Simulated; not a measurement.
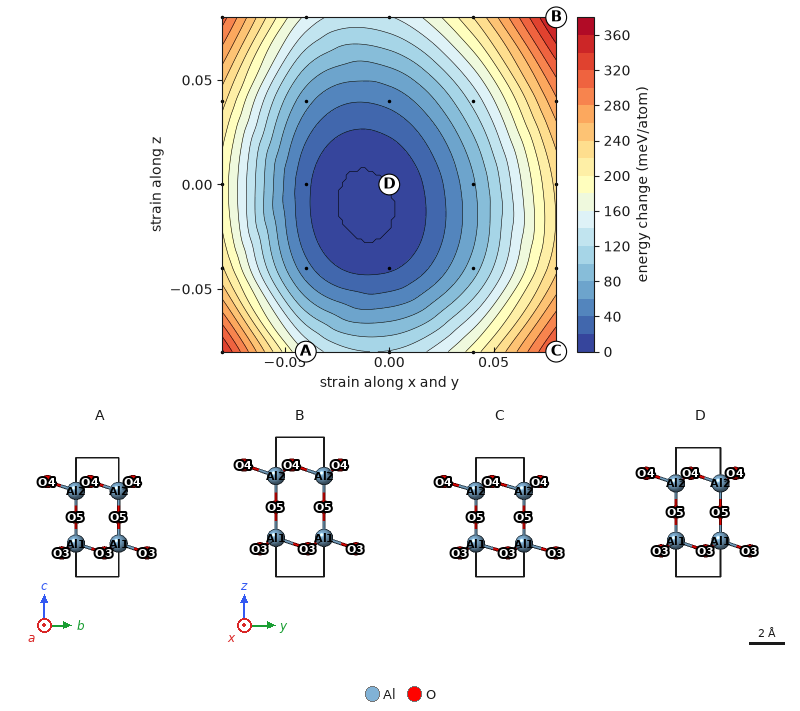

Energy scan for solid Al$_{2}$O$_{3}$ (P-3m1), in which the cell is strained equally along x and y and separately along z, with the atoms kept at their fractional coordinates. x, y and z are the Cartesian axes of the input. The map is interpolated between the computed points (dots). The lettered frames are marked on it. A ball-and-stick model of the cell of the calculation, seen along the a axis.

All numbers below come from DFT r2SCAN, scalar-relativistic, plane waves, PAW. (plane-wave cutoff 500 eV; k-point mesh 12 × 12 × 4; occupations gaussian; smearing width 0.05 eV; no spin polarisation). Energies (free energies at the smearing named) are counted from the cell as listed in its source, which wasn't relaxed.

> Where is the lowest point of the map, and what else does it tell?

In pairs of (strain along x and y; strain along z): the lowest computed point lies at (0.000, 0.000) (0 meV/atom), the highest at (0.080, 0.080) (371 meV/atom).  Over the ranges scanned the energy rises more along the first axis, the in-plane strain. The pressure runs from −27.9 GPa at (0.080, 0.080) to 59.2 GPa at (−0.080, −0.080). The frames lie at A (−0.040, −0.080): 159 meV/atom, B (0.080, 0.080): 371 meV/atom, C (0.080, −0.080): 331 meV/atom, D (0.000, 0.000): 0 meV/atom.

Limits of the set-up: without a dispersion correction the spacing of layers or molecules that only dispersion holds together is unreliable.

Cost: 25 of the runs behind this (r2SCAN single point; inputs of 5 atoms) needed 5 to 16 s of wall time each (median 9.6 s), on one thread of Intel Xeon at 2.7 GHz or virtual AMD Turin (Zen 5). Launch command: `dft run input.yaml --threads 1 --pin off --max-ram 2560MiB --backend cpu --events-out ev --progress --plain --runs-dir out`. The hosts were shared with other jobs. The program was a development build.
